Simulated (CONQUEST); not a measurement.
**TiO$_{2}$: 7 runs along one coordinate**

System: TiO$_{2}$ (I4₁/amd, 12 atoms in the cell).
Method: Kohn-Sham DFT of a periodic cell, PBE, PseudoDojo NC PBE, no spin polarisation (CONQUEST 1.3).

The 7 runs differ only in the geometry, by an even scaling of the cell at fixed fractional positions. The structure derives from an entry of the Crystallography Open Database.

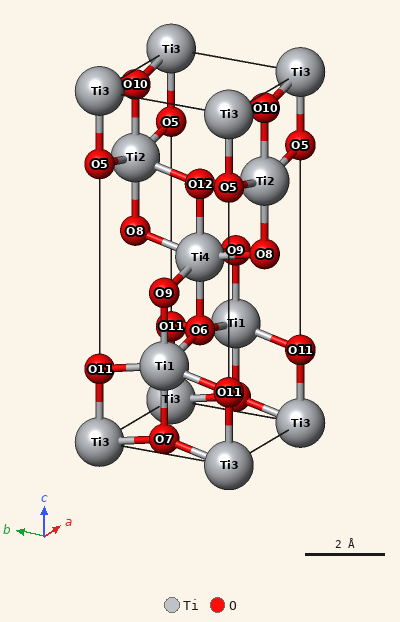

Figure 1. The structure of run 4 (ball-and-stick view of the cell of the calculation, seen at an oblique angle; atoms are numbered from 1 in the order of the input).

## Input of run 4
```
IO.Title TiO2
IO.Coordinates coords.dat
IO.FractionalAtomicCoords T
IO.Iprint 2
IO.Iprint_init 1
General.NumberOfSpecies 2
General.PseudopotentialType hamann
AtomMove.TypeOfRun static
AtomMove.FullStress T
Grid.PointsAlongX 40
Grid.PointsAlongY 40
Grid.PointsAlongZ 100
DM.SolutionMethod diagon
Diag.MPMesh T
Diag.GammaCentred T
Diag.MPMeshX 7
Diag.MPMeshY 7
Diag.MPMeshZ 3
Diag.kT 0.00183747
minE.SCTolerance 1e-6
SC.MaxIters 100
IO.AtomChargeOutput T
%block ChemicalSpeciesLabel
1 47.880 Ti
2 16.000 O
%endblock
```

Command:
```bash
Conquest
```

Lattice vectors (Å) and fractional positions of run 4:
```
   3.784200    0.000000    0.000000
   0.000000    3.784200    0.000000
   0.000000    0.000000    9.514600
Ti  0.000000  0.500000  0.250000
Ti  0.500000  0.000000  0.750000
Ti  0.000000  0.000000  0.000000
Ti  0.500000  0.500000  0.500000
O   0.000000  0.000000  0.791900
O   0.500000  0.500000  0.291900
O   0.000000  0.500000  0.041900
O   0.500000  0.000000  0.541900
O   0.000000  0.500000  0.458100
O   0.500000  0.000000  0.958100
O   0.000000  0.000000  0.208100
O   0.500000  0.500000  0.708100
```

Run 3 has the same physical settings and fractional positions; its lattice vectors (Å) are:
```
   3.758802    0.000000    0.000000
   0.000000    3.758802    0.000000
   0.000000    0.000000    9.450742
```

## Results, with one run withheld

```csv
run,volume per atom (Å³),"free energy per atom, from the lowest run given (meV)",pressure (GPa),gap on the mesh (eV)
1,10.673,68.35,23.72,2.09
2,10.900,38.79,17.75,2.04
3,11.127,?,?,?
4,11.354,5.45,6.28,1.94
5,11.581,0.00,1.56,1.89
6,11.808,0.70,−2.39,1.84
7,12.035,6.47,−5.55,1.80
```

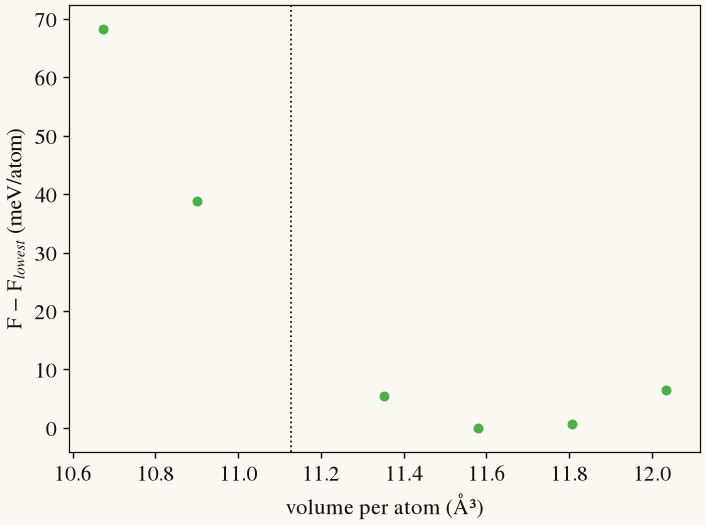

Figure 2. Free energy per atom of the runs given; the dotted line marks run 3.

Estimate the energy of run 3 from the others.

A cubic polynomial in V^(−2/3) (the Birch–Murnaghan form), fitted to the 6 runs given, misses them by at most 0.12 meV per atom. With x = V^(−2/3) − 0.19771 Å⁻², it reads F = 4.7643 + 3140.4 x + 4.7963e+05 x² + 2.1954e+06 x³ (meV per atom). At run 3 it gives 18.13 meV per atom, and the run itself gives 18.13. The slope of the fit gives a pressure −dF/dV of 11.57 GPa there, and the run prints 11.71 GPa. The two needn't agree exactly: the fit is approximate, and the printed stress carries an error of its own. The fit has its minimum at 11.671 Å³ per atom, where V d²F/dV² gives 211 GPa. Cell shape and fractional positions are held, so this is the stiffness under even scaling; the relaxed bulk modulus wasn't computed. The gap on the mesh goes, without turning, from 2.09 eV in run 1 to 1.80 eV in run 7; run 3 has 1.99 eV. These are gaps of this functional on this mesh, which can miss the band edges; they aren't the measured gap.

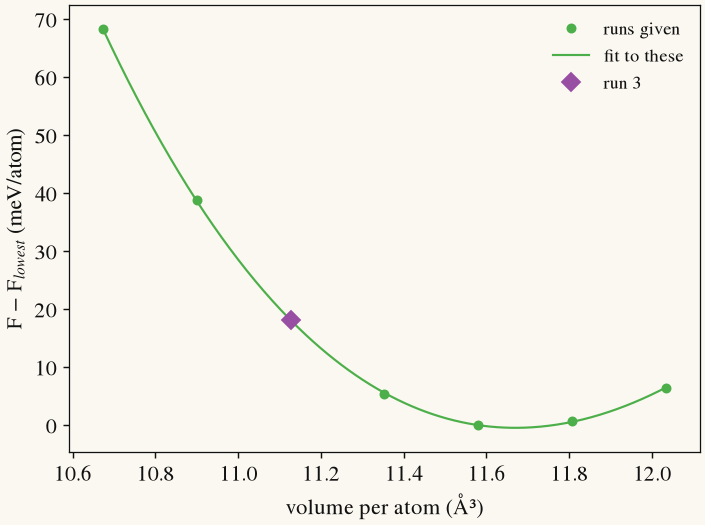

Figure 3. The fit and the withheld run.

## Some lines of the output (run 3)
```
[...]
      Using Fermi-Dirac smearing
          DFT Total Energy                 :      -368.807345702790769 Ha
          Free Energy (E-TS)               :      -370.930469405736915 Ha
          DFT Total Energy                 :      -364.223109296592554 Ha
          DFT Total Energy                 :      -370.002728786016974 Ha
          DFT Total Energy                 :      -370.196763529736870 Ha
          DFT Total Energy                 :      -370.263035018860649 Ha
          DFT Total Energy                 :      -370.264481858372221 Ha
          DFT Total Energy                 :      -370.264767961352447 Ha
          DFT Total Energy                 :      -370.264787631354807 Ha
          DFT Total Energy                 :      -370.264787838336133 Ha
      |* DFT total energy        =      -370.264787838336133 Ha
    force: Average pressure:     11.71018292 GPa
```

Notes: Points of doubt noted for this run: small atomic basis. With a small basis of atomic orbitals these values can differ much from converged plane-wave results.

Cost: 7 timed runs behind this (PBE equation of state) needed 68 to 75 s of wall time each (median 71 s), on one thread of AMD EPYC 9R45 (Zen 5). The hosts were shared with other jobs.
